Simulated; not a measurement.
The compound is GeSe₂ (space group I-42d, No. 122), taken as coordinates from a relaxation with DFT PBE, scalar-relativistic, plane waves, PAW.

```
CELL_PARAMETERS angstrom
6.06743 0.00000 0.00000
0.00000 6.06743 0.00000
0.00000 0.00000 9.65137
ATOMIC_POSITIONS crystal
Ge 0.50000 0.50000 0.00000
Ge 0.50000 0.00000 0.25000
Se 0.73371 0.25000 0.12500
Se 0.75000 0.76629 0.37500
Se 0.26629 0.75000 0.12500
Se 0.25000 0.23371 0.37500
Ge 0.00000 0.00000 0.50000
Ge 0.00000 0.50000 0.75000
Se 0.23371 0.75000 0.62500
Se 0.25000 0.26629 0.87500
Se 0.76629 0.25000 0.62500
Se 0.75000 0.73371 0.87500
```

Bonds are taken as Ge–Se below 2.7 Å; no other contact counts. Atoms with one bond or none are removed and atoms with two bonds are replaced by edges, until no such atom is left.

Derive the underlying net.

The result is a uninodal 4-connected, three-periodic net: Ge is a 4-connected node. Se becomes part of the edges. It is the dia net, known from diamond, zinc blende and cristobalite. It is a single net, without interpenetration.

| node | links | point symbol | coordination sequence |
| --- | --- | --- | --- |
| Ge | 4 | 6⁶ | 4 12 24 42 64 92 124 162 |

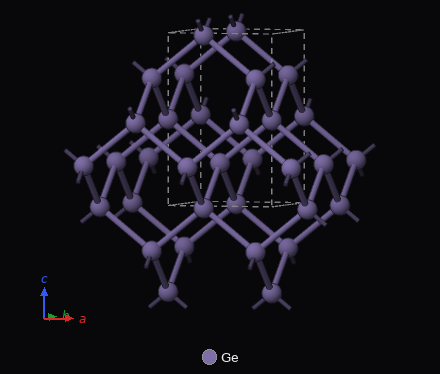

Nodes are coloured by element. Edges to nodes outside the piece are drawn as stubs.

Time and hardware: a run of the PBE cell relaxation behind this (6 atoms in its input) took 20 s (wall time) on 4 threads of Arm Neoverse V1, with a peak memory of 0.67 GiB. Command: `dft run input.yaml --threads 4 --pin off --max-ram 9216MiB --backend cpu --events-out ev --progress --plain --runs-dir out`. The host was shared, so the time is rough. The program was a development build.
